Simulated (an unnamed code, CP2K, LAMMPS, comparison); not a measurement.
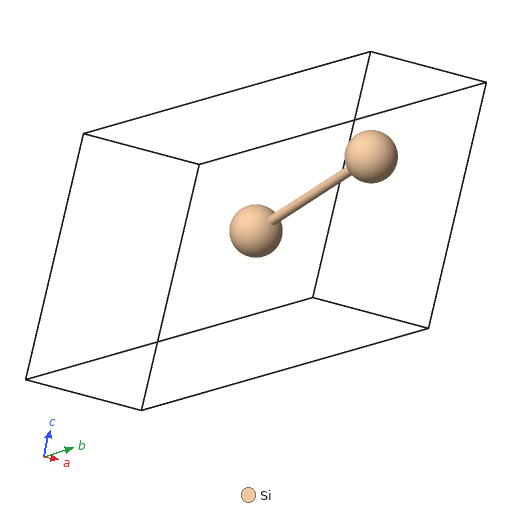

System: Si (diamond cubic), space group Fd-3m (No. 227). The picture shows the cell.

Structure:
```xyz
2
Lattice="0.0000 2.7136 2.7136 2.7136 0.0000 2.7136 2.7136 2.7136 0.0000" Properties=species:S:1:pos:R:3 pbc="T T T"
Si    4.0703    4.0703    4.0703
Si    2.7136    2.7136    2.7136
```

Computed with the unnamed code: density functional and related methods for the ideal system with static nuclei, beside a published experiment.

- measurement temperature: 300 K
- method: LDA
- wave cutoff: 420 eV
- k mesh: 12x12x12

The measurement: picosecond acoustics phonon imaging; bulk crystal.

Where a cell is printed it is the start; the values come from the cell relaxed at the level named.

What does the calculation give for the comparison of calculated and measured values of the elastic constant? The cases: C11; C12; C44.

The mean deviation, computed less measured, is −2.8 GPa and the mean absolute deviation 3.1 GPa. The largest miss is that of C11: 160.9 computed against 165.7 GPa measured. The values, computed (measured): C11 160.9 (165.7); C12 64.3 (63.9); C44 75.5 (79.5).

| value | computed elastic constant (GPa) | measured |
| --- | --- | --- |
| C11 | 160.9 | 165.7 |
| C12 | 64.3 | 63.9 |
| C44 | 75.5 | 79.5 |

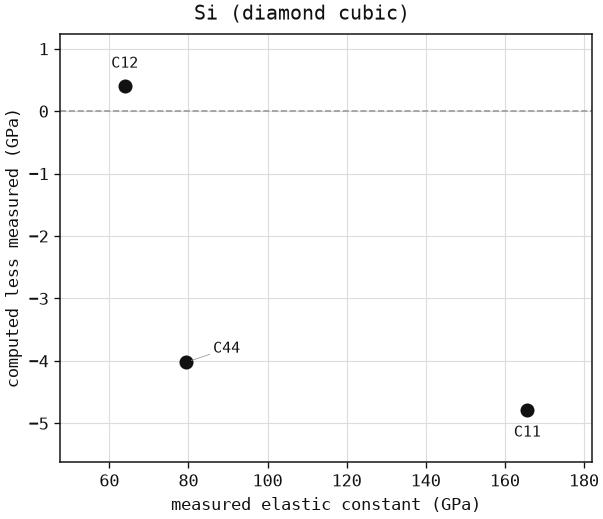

The deviations are plotted against the measured values.

Note: about the measurement of C11: Fit of group-velocity curves to imaging pattern; fast transverse mode not detected; values printed as those used for the overlaid curves, close to literature ultrasonic values; same tensor component in the cubic axes; adiabatic room-temperature value beside the static one, though the printed value is close to the literature ultrasonic one; about the measurement of C12: Fit of group-velocity curves to imaging pattern; fast transverse mode not detected; values printed as those used for the overlaid curves, close to literature ultrasonic values; same tensor component in the cubic axes; adiabatic room-temperature value beside the static one, though the printed value is close to the literature ultrasonic one; about the measurement of C44: Fit of group-velocity curves to imaging pattern; fast transverse mode not detected; values printed as those used for the overlaid curves, close to literature ultrasonic values; same tensor component in the cubic axes; adiabatic room-temperature value beside the static one, though the printed value is close to the literature ultrasonic one.

Notes kept with the whole set of runs made for this paper; some concern runs or levels that aren't shown here:
- Warning in the output of PBE, cutoff lowered to 240 eV elastic on 10×10×10: Warning: basis.ecutwfc = 240 eV is below the records' recommended 420 eV, and the density's cutoff is lower with it unless basis.ecutrho_ratio is high enough to keep the records' density cutoff: compare with a run at a higher cutoff
- Levels with a program named in square brackets are cheap methods (force fields, semi-empirical and tight-binding models, small bases), run as shipped; force fields were fitted by their makers to measured properties of such substances, so their agreement is no prediction.
- Some levels began from another cell of the same structure; their results are brought to the same axes.
- The levels marked 'coarse k mesh' or 'cutoff lowered' are unconverged on purpose, to show what the saving costs.
- The runs used are flagged as follows: the cutoff lies below the one recommended for the datasets (PBE, cutoff lowered to 240 eV elastic on 10×10×10).
- A check of the database entry that serves as start cell says: about 0.1 % short. It is no reference to that extent; relaxed levels don't depend on it.

Run times (inputs of 2 atoms), on various Arm Neoverse and Intel Xeon processors (where recorded): PBE single point in the unnamed code (6 runs), 0.91 to 1.2 s each on 2 threads; PBE cell relaxation in the unnamed code (3 runs), 0.91 to 1.9 s each on one thread; LDA cell relaxation in the unnamed code, 4.3 s on one thread; PBE+D3(BJ) cell relaxation in the unnamed code, 5.5 s on one thread; PBE elastic-constant run in the unnamed code (3 runs), 4.8 to 30 s each on one thread; LDA elastic-constant run in the unnamed code, 39 s on one thread. This isn't a like-for-like benchmark. Some hosts were shared with other jobs. The unnamed code was a development build.
